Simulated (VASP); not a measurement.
Input of the run:

POSCAR:
```
Al2O3                                   
1.0
    2.3849366398      1.3769438115      4.3367099951
   -2.3849366398      1.3769438115      4.3367099951
    0.0000000000     -2.7538876230      4.3367099951
  Al              O             
     4     6
Direct
     0.6479003352530102    0.6479003352530102    0.6479003352530102
     0.8520996647469898    0.8520996647469898    0.8520996647469898
     0.1479003352530101    0.1479003352530101    0.1479003352530101
     0.3520996647469899    0.3520996647469899    0.3520996647469899
     0.4439752697389197    0.0560247302610804    0.7500000000000000
     0.9439752697389191    0.2499999999999995    0.5560247302610815
     0.0560247302610809    0.7500000000000006    0.4439752697389185
     0.7499999999999994    0.4439752697389191    0.0560247302610814
     0.2500000000000006    0.5560247302610809    0.9439752697389185
     0.5560247302610803    0.9439752697389197    0.2500000000000000
```

INCAR.step1:
```
SYSTEM = Al2O3
PREC = Accurate
ENCUT = 520
EDIFF = 1E-6
ISMEAR = 0
SIGMA = 0.02
LREAL = .FALSE.
LASPH = .TRUE.
NELM = 60
ALGO = Normal
ISIF = 2
LWAVE = .FALSE.
LCHARG = .TRUE.
GGA = PS
NBANDS = 35
KPAR = 2
```

KPOINTS.step1:
```
regular mesh
0
G
  2 2 2
  0 0 0
```

INCAR.step2:
```
SYSTEM = Al2O3
PREC = Accurate
ENCUT = 520
EDIFF = 1E-6
ISMEAR = 0
SIGMA = 0.05
LREAL = .FALSE.
LASPH = .TRUE.
NELM = 60
ALGO = Normal
ISIF = 2
LWAVE = .FALSE.
LCHARG = .FALSE.
GGA = PS
NBANDS = 35
ICHARG = 11
KPAR = 2
```

KPOINTS.step2:
```
path GLB1,BZGX,QFP1Z,LP
20
line-mode
reciprocal
 0.0000000000  0.0000000000  0.0000000000  G
 0.5000000000  0.0000000000  0.0000000000  L

 0.5000000000  0.0000000000  0.0000000000  L
 0.5000000000  0.2337696952 -0.2337696952  B1

 0.7662303048  0.5000000000  0.2337696952  B
 0.5000000000  0.5000000000  0.5000000000  Z

 0.5000000000  0.5000000000  0.5000000000  Z
 0.0000000000  0.0000000000  0.0000000000  G

 0.0000000000  0.0000000000  0.0000000000  G
 0.3668848476  0.0000000000 -0.3668848476  X

 0.6331151524  0.3668848476  0.0000000000  Q
 0.5000000000  0.5000000000  0.0000000000  F

 0.5000000000  0.5000000000  0.0000000000  F
 0.6331151524  0.6331151524  0.2337696952  P1

 0.6331151524  0.6331151524  0.2337696952  P1
 0.5000000000  0.5000000000  0.5000000000  Z

 0.5000000000  0.0000000000  0.0000000000  L
 0.7662303048  0.3668848476  0.3668848476  P
```

System: corundum-type Al2O3, space group R-3c (No. 167), 10 atoms in the primitive cell.

Level of theory: PBEsol, VASP PAW PBE potentials, release 64 (Al, O), no spin polarisation, no spin-orbit coupling, 2×2×2 k mesh, 520 eV cutoff; code VASP 6.6.1.

Predict the main features of the band structure. The path is Γ–L–B1|B–Z–Γ–X|Q–F–P1–Z|L–P.

The bands leave a gap. The gap along this path is 6.06 eV and direct: both edges lie at Γ. The top valence level at Γ is a single band, not degenerate (spin aside). The next level lies only 0.04 eV lower. The direct gaps are 8.88 eV at Z and 6.06 eV at Γ.

The k mesh is coarse (spacing up to 0.80 Å⁻¹), so the values aren't converged. The PAW data sets were made with another functional. LDA, GGA and most meta-GGA functionals understate gaps. The cell was derived from a database entry in an earlier step, so it needn't be the measured one. In reduced coordinates of the cell that was run, L is (0.5, 0, 0), B1 is (0.5, 0.234, −0.234), B is (0.766, 0.5, 0.234), Z is (0.5, 0.5, 0.5), X is (0.367, 0, −0.367), Q is (0.633, 0.367, 0), F is (0.5, 0.5, 0), P1 is (0.633, 0.633, 0.234) and P is (0.766, 0.367, 0.367).

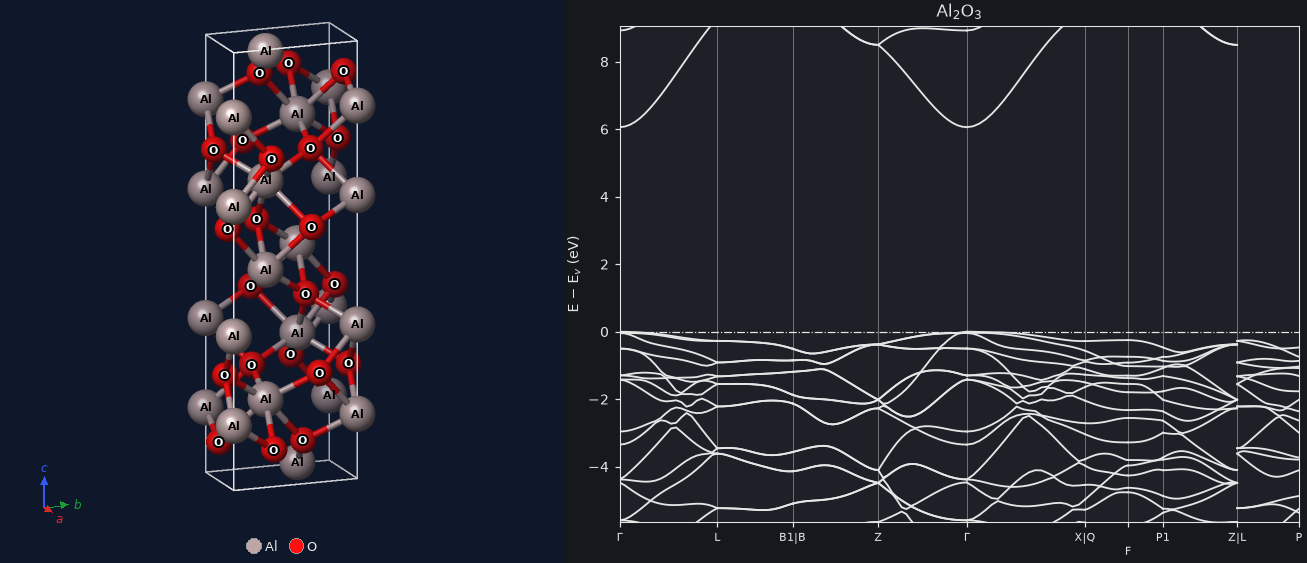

Band structure, beside the structure. Energies are counted from the top of the valence band.

Timing: the PBEsol band structure behind this (10 atoms in its input) took 95 s on 4 MPI ranks of Intel Xeon Platinum 8488C (Sapphire Rapids). Launch command: `mpirun -np 4 vasp_std > vasp.out`. The host was shared, so the time is rough.
